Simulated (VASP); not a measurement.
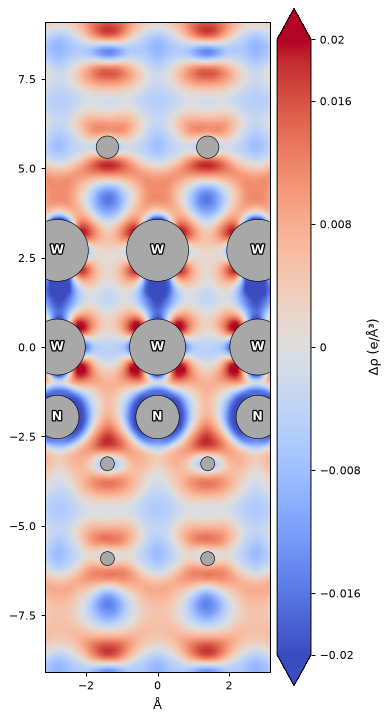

W$_{2}$N. Difference of the valence pseudo-densities of two functionals at the same geometry, on the (100) plane of the calculation cell: PBEsol less r2SCAN.

Both computed with VASP (plane waves, PAW), on the same k-point mesh. Grey discs cover the atomic cores.

What does the difference map show?

Against r2SCAN, PBEsol gives more density around W (+0.006 e/Å³ on average at 1.1 Å from the nucleus), less density around N (−0.018 e/Å³ on average at 0.8 Å from the nucleus) and a change of −0.021 e/Å³ at the midpoint of W–W.

Of two timed runs behind this (inputs of 9 atoms), the shorter took 9.6 min of wall time and the longer 35 min, on one MPI rank of Intel Xeon 6975P-C (Granite Rapids). The hosts were shared with other jobs, which can slow a run.
